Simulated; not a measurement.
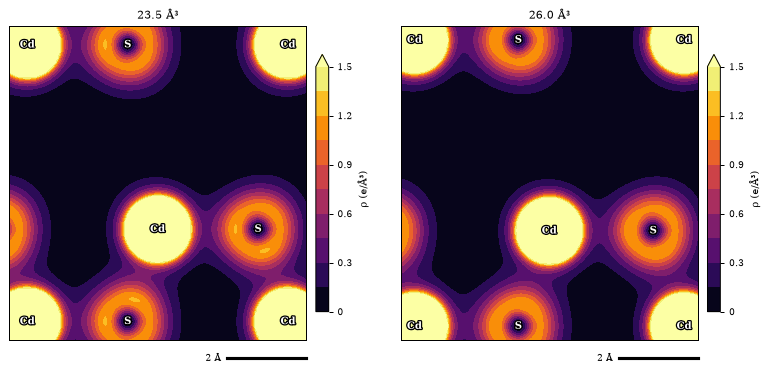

CdS. The valence electron density of cells scaled evenly to different volumes (given per atom above each panel), on the (110) plane of each (indices in the axes of the cell below), at one length scale and on one colour scale.

Computed with an electronic-structure code, DFT, LDA, PAW with the program's default frozen-core files, scalar-relativistic.

The density is the valence pseudo-density of a PAW calculation; it isn't the true density close to the nuclei.

The largest cell:

```
Cd S
1.0
     4.18921    0.00000    0.00000
    -2.09461    3.62796    0.00000
     0.00000    0.00000    6.83781
Cd S
2 2
Direct
  0.33333 0.66667 0.00000
  0.66667 0.33333 0.50000
  0.33333 0.66667 0.38500
  0.66667 0.33333 0.88500
```

| volume (Å³/atom) | Cd–S contact in the plane (Å) | ρ at its midpoint (e/Å³) | pressure (GPa) | gap on the mesh (eV) | 
| --- | --- | --- | --- | --- |
| 23.48 | 2.459 | 0.478 | 1.2 | 1.08 | 
| 24.98 | 2.510 | ? | ? | ? | 
| 25.98 | 2.543 | 0.411 | −4.7 | 0.86 | 

What values belong in the row with question marks?

Answer. Over the known rows ln ρ falls by 1.80 per Å of Cd–S distance (the line through the two), which gives 0.436 e/Å³ at 2.510 Å; the calculation gives 0.436 e/Å³. For the pressure, a straight line in volume between the neighbouring rows gives −2.3 GPa; the calculation gives −2.7, lower because pressure rises ever faster on compression. For the gap on the mesh, a straight line in volume between the neighbouring rows gives 0.95 eV; the calculation gives 0.94.

Time and hardware: 3 timed runs behind this (inputs of 4 atoms) took 12 to 60 s of wall time each, on one thread of Arm Neoverse V1. Launch command: `dft run input.yaml --threads 1 --pin off --max-ram 4096MiB --backend cpu --events-out ev --progress --plain --runs-dir out`. The hosts were shared with other jobs. The program was a development build.
